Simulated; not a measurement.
## Mg$_{15}$O$_{16}$ (charge −2): nudged elastic band (part 1 of 3)

System: Mg$_{15}$O$_{16}$ (defect cell, 31 atoms in the cell, total charge −2).
Method: DFT PBE, scalar-relativistic, plane waves, PAW, no spin polarisation.

The structure derives from an entry of the Crystallography Open Database.

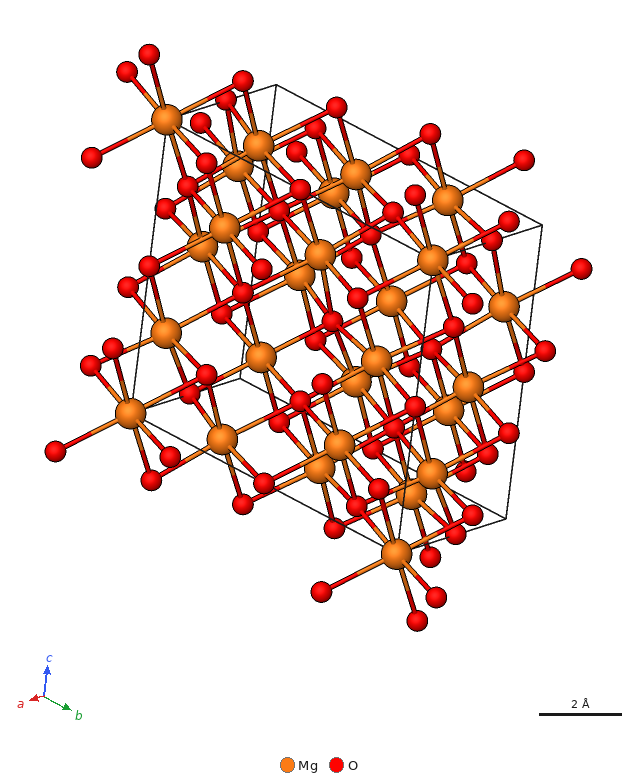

Figure 1. The input geometry (ball-and-stick view of the cell of the calculation, seen slightly off an axis; bonded neighbours outside the cell are drawn too).

Summary:

| quantity | value |
| --- | --- |
| outcome | converged |
| highest image above the start | 2.158 eV |
| highest image above the end | 2.158 eV |
| electrons treated | 248 |
| hardware | 4 threads of Intel Xeon @ 2.50GHz (Skylake/Cascade Lake), 64 GiB of memory available, shared host |
| wall time | 3.5 min (CPU time 11 min) |
| peak memory | 1.7 GiB |

Notes:

The order of the saddle point was not checked.

Input:
```yaml
crystal:
  lattice:
    - [4.2537045194, -4.2537045194, 4.2537045194]
    - [-4.2537045194, 4.2537045194, 4.2537045194]
    - [-4.2537045194, -4.2537045194, -4.2537045194]
  atoms:
    - { symbol: Mg, position: [0.2551445658, 0.75, -0.0051445658] }
    - { symbol: Mg, position: [0.7448554342, 0.75, 0.5051445658] }
    - { symbol: Mg, position: [-0.0102891316, -0.0051445658, 0.9948554342] }
    - { symbol: Mg, position: [0.2551445658, -0.0051445658, 0.75] }
    - { symbol: Mg, position: [0.0, 0.75, 0.25] }
    - { symbol: Mg, position: [0.7448554342, 0.2397108684, -0.0051445658] }
    - { symbol: Mg, position: [0.5, -0.0051445658, 0.5051445658] }
    - { symbol: Mg, position: [0.7448554342, -0.0051445658, 0.2397108684] }
    - { symbol: Mg, position: [0.0, 0.25, 0.75] }
    - { symbol: Mg, position: [0.5, 0.5051445658, -0.0051445658] }
    - { symbol: Mg, position: [0.2551445658, 0.2602891316, 0.5051445658] }
    - { symbol: Mg, position: [0.7448554342, 0.5051445658, 0.75] }
    - { symbol: Mg, position: [0.5, 0.25, 0.25] }
    - { symbol: Mg, position: [0.0102891316, 0.5051445658, 0.5051445658] }
    - { symbol: Mg, position: [0.2551445658, 0.5051445658, 0.2602891316] }
    - { symbol: O, position: [0.25, 0.0, 0.25] }
    - { symbol: O, position: [0.5, 0.0139219705, 0.0139219705] }
    - { symbol: O, position: [0.7639219705, 0.0139219705, 0.75] }
    - { symbol: O, position: [0.0, 0.25, 0.25] }
    - { symbol: O, position: [0.25, 0.25, 0.0] }
    - { symbol: O, position: [0.0, 0.0, 0.5] }
    - { symbol: O, position: [0.75, 0.5, 0.25] }
    - { symbol: O, position: [0.5, 0.25, 0.75] }
    - { symbol: O, position: [0.75, 0.25, 0.5] }
    - { symbol: O, position: [0.0, 0.5, 0.0] }
    - { symbol: O, position: [0.5, 0.75, 0.25] }
    - { symbol: O, position: [0.2360780295, 0.4860780295, 0.75] }
    - { symbol: O, position: [0.7639219705, 0.75, 0.0139219705] }
    - { symbol: O, position: [0.5, 0.4860780295, 0.4860780295] }
    - { symbol: O, position: [0.0, 0.75, 0.75] }
    - { symbol: O, position: [0.2360780295, 0.75, 0.4860780295] }
total_charge: -2
basis:
  ecutwfc: 420
  xc_grid: 2
kpoints:
  mp_grid: { grid: [2, 2, 2], shift: [0.5, 0.5, 0.5] }
hamiltonian:
  xc: pbe
scf:
  occupations: { method: gaussian, width: 0.02 }
output:
  forces: true
neb:
  images: 5
  f_tol: 0.05
  max_iterations: 70
  order_check: false
  final_atoms:
    - { symbol: Mg, position: [0.4948551155, 0.75, -0.2448551155] }
    - { symbol: Mg, position: [0.75, 0.75, 0.5] }
    - { symbol: Mg, position: [0.0051448845, -0.0051448845, 1.0] }
    - { symbol: Mg, position: [0.25, -0.0051448845, 0.7551448845] }
    - { symbol: Mg, position: [0.0051448845, 0.75, 0.2448551155] }
    - { symbol: Mg, position: [0.75, 0.25, 0.0] }
    - { symbol: Mg, position: [0.4948551155, -0.0051448845, 0.4897102311] }
    - { symbol: Mg, position: [0.7397102311, -0.0051448845, 0.2448551155] }
    - { symbol: Mg, position: [0.0051448845, 0.2602897689, 0.7551448845] }
    - { symbol: Mg, position: [0.4948551155, 0.5051448845, 0.0] }
    - { symbol: Mg, position: [0.25, 0.25, 0.5] }
    - { symbol: Mg, position: [0.7602897689, 0.5051448845, 0.7551448845] }
    - { symbol: Mg, position: [0.4948551155, 0.2397102311, 0.2448551155] }
    - { symbol: Mg, position: [0.0051448845, 0.5051448845, 0.5102897689] }
    - { symbol: Mg, position: [0.25, 0.5051448845, 0.2448551155] }
    - { symbol: O, position: [0.25, 0.0139214527, 0.2639214527] }
    - { symbol: O, position: [0.5139214527, 0.0139214527, 0.0] }
    - { symbol: O, position: [0.75, 0.0, 0.75] }
    - { symbol: O, position: [0.0, 0.25, 0.25] }
    - { symbol: O, position: [0.25, 0.25, 0.0] }
    - { symbol: O, position: [0.0, 0.0, 0.5] }
    - { symbol: O, position: [0.75, 0.5, 0.25] }
    - { symbol: O, position: [0.5, 0.25, 0.75] }
    - { symbol: O, position: [0.75, 0.25, 0.5] }
    - { symbol: O, position: [-0.0139214527, 0.4860785473, 0.0] }
    - { symbol: O, position: [0.5139214527, 0.75, 0.2639214527] }
    - { symbol: O, position: [0.25, 0.4860785473, 0.7360785473] }
    - { symbol: O, position: [0.75, 0.75, 0.0] }
    - { symbol: O, position: [0.5, 0.5, 0.5] }
    - { symbol: O, position: [-0.0139214527, 0.75, 0.7360785473] }
    - { symbol: O, position: [0.25, 0.75, 0.5] }
```

Command:
```bash
dft run input.yaml --threads 4 --pin off --max-ram 10240MiB --backend cpu --events-out ev --progress --plain --runs-dir out
```

Log:
```
Warning: neb: disabling space-group detection — the band's intermediate images generally break the endpoint symmetry, so no spatial operation reduces the k-mesh or symmetrises the density, except that a semilocal band can use its path's symmetry ahead of convergence; time reversal is kept, so that k and −k are solved as one point where they differ and the mesh holds both, and exact exchange and, on two spinor components, a DFT+U term hold to it where the run has them: on two components no moment then forms, and a state that bears one, which a typed moment (crystal.atoms[].spin; refused beside efield: under a hybrid functional) reaches, can lie lower, under hf by electronvolts; crystal.symmetry.detect: false (a key that needs symmetry detection or time reversal refuses this as the deck is read) with time_reversal: false beside it drops time reversal too
Engine: dft, x86_64-unknown-linux-gnu
Pseudopotentials: kind: paw
Pseudopotential: Mg, paw, valence charge 10, recommended cutoff 420 eV (normal), Mg.paw
Pseudopotential: O, paw, valence charge 6, recommended cutoff 420 eV (normal), O.paw
Functional definition: PBE
  parameter kappa = 0.804
  parameter beta = 0.06672455060314922
  exchange = pbe_x(kappa = kappa, mu = beta*pi^2/3)
  correlation = pbe_c(beta = beta)
parallel-image band execution: 2 concurrent image workers
NEB image 0
Crystal: 31 atoms, lattice volume = 307.866 Å³
Basis set: ecut = 420 eV, 6051 PW (Γ), exchange–correlation on 100×100×100 points (8 copies of the dense FFT grid, shifted against one another)
Bands: 155, of which v1, the nominal top of the filled ones, is band 124 counted from 1 (123 counted from 0)
Symmetry: 1 space group operations
k-points: 4 of 8 (time reversal used)
Non-local potential: Mg, projectors of the file, l = 0: 3, l = 1: 2, l = 2: 1
Non-local potential: O, projectors of the file, l = 0: 2, l = 1: 2, l = 2: 1
PAW form: soft (Blöchl's): semilocal exchange-correlation on the pseudo side does not see the compensation charge
PAW one-centre angular grid: Mg, 110 points (default); XC on 64 Gauss nodes
PAW one-centre angular grid: O, 110 points (default); XC on 64 Gauss nodes
Initial density: superposition of atomic densities (neutral atoms scaled as one to the charged cell's electrons: chi_scale 0, normalization atom), corrected by the library's trained network
Initial wavefunctions: pseudopotential atomic-orbital guess
Functional: x = pbe(κ = 0.804, μ = 0.2195149727645171), c = pbe(β = 0.06672455060314922)
SCF iter   1: F=—  HF=-37960.425280 eV  |F-HF|=—  |Δ(HF+E_count)|=         —  Δρ=2.27e-2  dr2=9.51e-1  ethr=1.77e-3  ⟨swp⟩=6.0  Hψ=2635  notcnv=0  defer=6
preconditioner: auto → Resta (q_TF=auto, 2.632 Å⁻¹)  ε∞=3.3  [insulator: Δε(μ)=5.806 eV  Ē_g=15.627 eV  σ=0.020 eV  W_gap=1.00  n_scr=86 (ndim 8)  ℏωp=23.9 eV  f_vac=0.015  D(μ)=0.00/eV (n_scr^D=0)  ε∞_Penn≈3.3]
SCF iter   2: F=—  HF=-37960.061865 eV  |F-HF|=—  |Δ(HF+E_count)|=   3.63e-1  Δρ=1.06e-2  dr2=2.60e-1  ethr=3.84e-4  ⟨swp⟩=3.0  Hψ=1151  notcnv=0  defer=93
SCF iter   3: F=—  HF=-37959.957106 eV  |F-HF|=—  |Δ(HF+E_count)|=   1.05e-1  Δρ=2.67e-3  dr2=2.15e-2  ethr=1.05e-4  ⟨swp⟩=2.0  Hψ=987  notcnv=0  defer=93
SCF iter   4: F=—  HF=-37959.952663 eV  |F-HF|=—  |Δ(HF+E_count)|=   4.44e-3  Δρ=1.41e-3  dr2=4.66e-3  ethr=8.65e-6  ⟨swp⟩=2.0  Hψ=814  notcnv=0  defer=93
SCF iter   5: F=—  HF=-37959.951796 eV  |F-HF|=—  |Δ(HF+E_count)|=   8.67e-4  Δρ=3.33e-4  dr2=2.44e-4  ethr=1.88e-6  ⟨swp⟩=2.0  Hψ=801  notcnv=0  defer=93
SCF iter   6: F=—  HF=-37959.951922 eV  |F-HF|=—  |Δ(HF+E_count)|=   1.27e-4  Δρ=1.41e-4  dr2=5.34e-5  ethr=9.85e-8  ⟨swp⟩=2.0  Hψ=734  notcnv=0  defer=93
SCF iter   7: F=—  HF=-37959.951733 eV  |F-HF|=—  |Δ(HF+E_count)|=   1.90e-4  Δρ=3.52e-5  dr2=3.53e-6  ethr=2.16e-8  ⟨swp⟩=2.0  Hψ=827  notcnv=0  defer=93
SCF iter   8: F=—  HF=-37959.951738 eV  |F-HF|=—  |Δ(HF+E_count)|=   4.91e-6  Δρ=7.77e-6  dr2=1.98e-7  ethr=1.42e-9  ⟨swp⟩=3.0  Hψ=787  notcnv=0  defer=93
SCF iter   9: F=-37959.951738 eV  HF=-37959.951738 eV  |F-HF|=8.85e-9  |Δ(HF+E_count)|=   3.17e-7  Δρ=2.18e-6  dr2=1.28e-8  ethr=4.03e-11  ⟨swp⟩=5.0  Hψ=1915  notcnv=0
SCF 1 converged in 9 iterations: F = -37959.951738 eV  dr2 = 1.28e-8
  greatest PAW one-centre occupation: 1.000 electrons in one spin orbital (limit 2), on the Mg atom at site 12 (counted from 0), in its partial waves of l = 0
NSCF: frozen V_eff on 4 k-points
NEB image 6
SCF iter   1: F=—  HF=-37960.425226 eV  |F-HF|=—  |Δ(HF+E_count)|=         —  Δρ=2.27e-2  dr2=9.51e-1  ethr=1.77e-3  ⟨swp⟩=6.0  Hψ=2631  notcnv=0  defer=6
SCF iter   2: F=—  HF=-37960.061842 eV  |F-HF|=—  |Δ(HF+E_count)|=   3.63e-1  Δρ=1.06e-2  dr2=2.60e-1  ethr=3.84e-4  ⟨swp⟩=3.0  Hψ=1151  notcnv=0  defer=93
SCF iter   3: F=—  HF=-37959.957089 eV  |F-HF|=—  |Δ(HF+E_count)|=   1.05e-1  Δρ=2.68e-3  dr2=2.15e-2  ethr=1.05e-4  ⟨swp⟩=2.0  Hψ=987  notcnv=0  defer=93
SCF iter   4: F=—  HF=-37959.952621 eV  |F-HF|=—  |Δ(HF+E_count)|=   4.47e-3  Δρ=1.41e-3  dr2=4.66e-3  ethr=8.68e-6  ⟨swp⟩=2.0  Hψ=814  notcnv=0  defer=93
SCF iter   5: F=—  HF=-37959.951757 eV  |F-HF|=—  |Δ(HF+E_count)|=   8.64e-4  Δρ=3.32e-4  dr2=2.44e-4  ethr=1.88e-6  ⟨swp⟩=2.0  Hψ=801  notcnv=0  defer=93
SCF iter   6: F=—  HF=-37959.951890 eV  |F-HF|=—  |Δ(HF+E_count)|=   1.33e-4  Δρ=1.41e-4  dr2=5.37e-5  ethr=9.83e-8  ⟨swp⟩=2.0  Hψ=734  notcnv=0  defer=93
SCF iter   7: F=—  HF=-37959.951732 eV  |F-HF|=—  |Δ(HF+E_count)|=   1.57e-4  Δρ=3.51e-5  dr2=3.53e-6  ethr=2.16e-8  ⟨swp⟩=2.0  Hψ=827  notcnv=0  defer=93
SCF iter   8: F=—  HF=-37959.951737 eV  |F-HF|=—  |Δ(HF+E_count)|=   4.92e-6  Δρ=7.77e-6  dr2=1.97e-7  ethr=1.42e-9  ⟨swp⟩=3.0  Hψ=787  notcnv=0  defer=93
SCF iter   9: F=-37959.951737 eV  HF=-37959.951737 eV  |F-HF|=8.57e-9  |Δ(HF+E_count)|=   3.16e-7  Δρ=2.22e-6  dr2=1.32e-8  ethr=4.03e-11  ⟨swp⟩=5.0  Hψ=1915  notcnv=0
SCF 2 converged in 9 iterations: F = -37959.951737 eV  dr2 = 1.32e-8
[... from here on the iterations of each SCF are left out, up to the last one ...]
NSCF: frozen V_eff on 4 k-points
NEB end point (image 0): max|allowed force component| = 1.113e-2 eV/Å (the criterion of neb.relax_end_points is 1.000e-2)
NEB end point (image 6): max|allowed force component| = 1.117e-2 eV/Å (the criterion of neb.relax_end_points is 1.000e-2)
NEB image 1
preconditioner: auto → Resta (q_TF=auto, 2.632 Å⁻¹)  ε∞=3.4  [insulator: Δε(μ)=5.656 eV  Ē_g=15.596 eV  σ=0.020 eV  W_gap=1.00  n_scr=86 (ndim 8)  ℏωp=23.9 eV  f_vac=0.013  D(μ)=0.00/eV (n_scr^D=0)  ε∞_Penn≈3.4]
SCF 3 converged in 10 iterations: F = -37959.073380 eV  dr2 = 1.16e-8
NEB image 2
preconditioner: auto → Resta (q_TF=auto, 2.632 Å⁻¹)  ε∞=3.4  [insulator: Δε(μ)=5.404 eV  Ē_g=15.556 eV  σ=0.020 eV  W_gap=1.00  n_scr=86 (ndim 8)  ℏωp=23.9 eV  f_vac=0.011  D(μ)=0.00/eV (n_scr^D=0)  ε∞_Penn≈3.4]
SCF 4 converged in 9 iterations: F = -37956.857076 eV  dr2 = 5.90e-8
NEB image 3
preconditioner: auto → Resta (q_TF=auto, 2.632 Å⁻¹)  ε∞=3.4  [insulator: Δε(μ)=5.255 eV  Ē_g=15.537 eV  σ=0.020 eV  W_gap=1.00  n_scr=86 (ndim 8)  ℏωp=23.9 eV  f_vac=0.011  D(μ)=0.00/eV (n_scr^D=0)  ε∞_Penn≈3.4]
SCF 5 converged in 9 iterations: F = -37955.455831 eV  dr2 = 4.52e-8
NEB image 4
SCF 6 converged in 9 iterations: F = -37956.857049 eV  dr2 = 5.91e-8
NEB image 5
SCF 7 converged in 9 iterations: F = -37959.073359 eV  dr2 = 9.19e-8
NEB iter   1: max|band force component| = 5.859e0 eV/Å  barrier→ = 4.4959 eV  barrier← = 4.4959 eV  Δτ_max = 0.0845 Å  (64 SCF iters)
NEB image 1
Initial density: handed on by an earlier stage of this run
Initial wavefunctions: those handed on with the density
preconditioner: auto → Resta (q_TF=auto, 2.632 Å⁻¹)  ε∞=3.4  [insulator: Δε(μ)=5.551 eV  Ē_g=15.554 eV  σ=0.020 eV  W_gap=1.00  n_scr=86 (ndim 8)  ℏωp=23.9 eV  f_vac=0.011  D(μ)=0.00/eV (n_scr^D=0)  ε∞_Penn≈3.4]
SCF 8 converged in 7 iterations: F = -37959.292614 eV  dr2 = 3.37e-8
NEB image 2
preconditioner: auto → Resta (q_TF=auto, 2.632 Å⁻¹)  ε∞=3.4  [insulator: Δε(μ)=5.341 eV  Ē_g=15.521 eV  σ=0.020 eV  W_gap=1.00  n_scr=86 (ndim 8)  ℏωp=23.9 eV  f_vac=0.009  D(μ)=0.00/eV (n_scr^D=0)  ε∞_Penn≈3.4]
SCF 9 converged in 7 iterations: F = -37957.830528 eV  dr2 = 9.89e-8
NEB image 3
preconditioner: auto → Resta (q_TF=auto, 2.632 Å⁻¹)  ε∞=3.4  [insulator: Δε(μ)=5.239 eV  Ē_g=15.506 eV  σ=0.020 eV  W_gap=1.00  n_scr=86 (ndim 8)  ℏωp=23.9 eV  f_vac=0.009  D(μ)=0.00/eV (n_scr^D=0)  ε∞_Penn≈3.4]
SCF 10 converged in 8 iterations: F = -37956.993088 eV  dr2 = 1.47e-8
NEB image 4
SCF 11 converged in 7 iterations: F = -37957.830516 eV  dr2 = 9.88e-8
NEB image 5
SCF 12 converged in 7 iterations: F = -37959.292603 eV  dr2 = 3.46e-8
NEB iter   2: max|band force component| = 3.091e0 eV/Å  barrier→ = 2.9586 eV  barrier← = 2.9586 eV  Δτ_max = 0.0918 Å  (36 SCF iters)
[... from here on the SCF iterations and repeated set-up lines of each step are left out, up to the last step ...]
NEB image 1
SCF 13 converged in 7 iterations: F = -37959.409869 eV  dr2 = 4.41e-8
NEB image 2
SCF 14 converged in 8 iterations: F = -37958.313724 eV  dr2 = 1.69e-8
NEB image 3
SCF 15 converged in 8 iterations: F = -37957.694503 eV  dr2 = 1.54e-8
NEB image 4
SCF 16 converged in 8 iterations: F = -37958.313720 eV  dr2 = 1.69e-8
NEB image 5
SCF 17 converged in 7 iterations: F = -37959.409866 eV  dr2 = 4.41e-8
NEB iter   3: max|band force component| = 7.751e-1 eV/Å  barrier→ = 2.2572 eV  barrier← = 2.2572 eV  Δτ_max = 0.0356 Å  (38 SCF iters)
NEB image 1
SCF 18 converged in 6 iterations: F = -37959.423840 eV  dr2 = 9.33e-8
NEB image 2
SCF 19 converged in 7 iterations: F = -37958.372108 eV  dr2 = 1.03e-8
NEB image 3
SCF 20 converged in 7 iterations: F = -37957.782345 eV  dr2 = 1.81e-8
NEB image 4
SCF 21 converged in 7 iterations: F = -37958.372105 eV  dr2 = 1.03e-8
NEB image 5
SCF 22 converged in 6 iterations: F = -37959.423838 eV  dr2 = 9.34e-8
NEB iter   4: max|band force component| = 1.352e-1 eV/Å  barrier→ = 2.1694 eV  barrier← = 2.1694 eV  CI = image 3  Δτ_max = 0.0114 Å  (33 SCF iters)
NEB image 1
SCF 23 converged in 5 iterations: F = -37959.425872 eV  dr2 = 4.80e-8
NEB image 2
SCF 24 converged in 6 iterations: F = -37958.380202 eV  dr2 = 1.05e-9
NEB image 3
SCF 25 converged in 6 iterations: F = -37957.792413 eV  dr2 = 5.71e-8
NEB image 4
SCF 26 converged in 6 iterations: F = -37958.380201 eV  dr2 = 1.04e-9
NEB image 5
SCF 27 converged in 5 iterations: F = -37959.425871 eV  dr2 = 4.80e-8
NEB iter   5: max|band force component| = 5.243e-2 eV/Å  barrier→ = 2.1593 eV  barrier← = 2.1593 eV  CI = image 3  Δτ_max = 0.0060 Å  (28 SCF iters)
NEB image 1
preconditioner: auto → Resta (q_TF=auto, 2.632 Å⁻¹)  ε∞=3.4  [insulator: Δε(μ)=5.619 eV  Ē_g=15.555 eV  σ=0.020 eV  W_gap=1.00  n_scr=86 (ndim 8)  ℏωp=23.9 eV  f_vac=0.012  D(μ)=0.00/eV (n_scr^D=0)  ε∞_Penn≈3.4]
SCF 28 converged in 5 iterations: F = -37959.426044 eV  dr2 = 1.32e-8
NEB image 2
preconditioner: auto → Resta (q_TF=auto, 2.632 Å⁻¹)  ε∞=3.4  [insulator: Δε(μ)=5.472 eV  Ē_g=15.510 eV  σ=0.020 eV  W_gap=1.00  n_scr=86 (ndim 8)  ℏωp=23.9 eV  f_vac=0.010  D(μ)=0.00/eV (n_scr^D=0)  ε∞_Penn≈3.4]
SCF 29 converged in 6 iterations: F = -37958.381026 eV  dr2 = 1.87e-10
NEB image 3
preconditioner: auto → Resta (q_TF=auto, 2.632 Å⁻¹)  ε∞=3.4  [insulator: Δε(μ)=5.379 eV  Ē_g=15.485 eV  σ=0.020 eV  W_gap=1.00  n_scr=86 (ndim 8)  ℏωp=23.9 eV  f_vac=0.010  D(μ)=0.00/eV (n_scr^D=0)  ε∞_Penn≈3.4]
SCF 30 converged in 5 iterations: F = -37957.793489 eV  dr2 = 5.32e-8
NEB image 4
SCF 31 converged in 6 iterations: F = -37958.381026 eV  dr2 = 1.87e-10
NEB image 5
iter 1 solved again at ethr=6.00e-8 eV; its pass at ethr=3.10e-3 eV (dr2=1.49e-4 eV) is discarded
SCF iter   1: F=—  HF=-37959.426237 eV  |F-HF|=—  |Δ(HF+E_count)|=         —  Δρ=2.66e-4  dr2=1.49e-4  ethr=6.00e-8  ⟨swp⟩=3.0  Hψ=2126  notcnv=0
SCF iter   2: F=—  HF=-37959.426218 eV  |F-HF|=—  |Δ(HF+E_count)|=   1.83e-5  Δρ=1.43e-4  dr2=4.38e-5  ethr=6.00e-8  ⟨swp⟩=2.0  Hψ=628  notcnv=0
SCF iter   3: F=—  HF=-37959.426044 eV  |F-HF|=—  |Δ(HF+E_count)|=   1.74e-4  Δρ=5.08e-5  dr2=5.90e-6  ethr=1.76e-8  ⟨swp⟩=2.0  Hψ=936  notcnv=0
SCF iter   4: F=—  HF=-37959.426043 eV  |F-HF|=—  |Δ(HF+E_count)|=   1.33e-6  Δρ=8.58e-6  dr2=1.22e-7  ethr=2.38e-9  ⟨swp⟩=2.0  Hψ=874  notcnv=0
SCF iter   5: F=-37959.426043 eV  HF=-37959.426043 eV  |F-HF|=6.00e-9  |Δ(HF+E_count)|=   7.00e-8  Δρ=2.37e-6  dr2=1.32e-8  ethr=4.03e-11  ⟨swp⟩=4.0  Hψ=1803  notcnv=0
SCF 32 converged in 5 iterations: F = -37959.426043 eV  dr2 = 1.32e-8
NEB image 1
NSCF: frozen V_eff on 4 k-points
NEB image 2
NSCF: frozen V_eff on 4 k-points
NEB image 4
NSCF: frozen V_eff on 4 k-points
NEB image 5
NSCF: frozen V_eff on 4 k-points
NEB image 3
NSCF: frozen V_eff on 4 k-points
the band table was solved once a step of the walk had ended and its energy, with any forces and stress, was formed, with the checks that follow a solve (2114 applications of the Hamiltonian). They found nothing against the state; the energy, forces and stress were not computed again (output.eigenvalues in the input reference)
NEB iter   6: max|band force component| = 1.939e-2 eV/Å  barrier→ = 2.1582 eV  barrier← = 2.1582 eV  CI = image 3  Δτ_max = 0.0000 Å  (27 SCF iters)
```
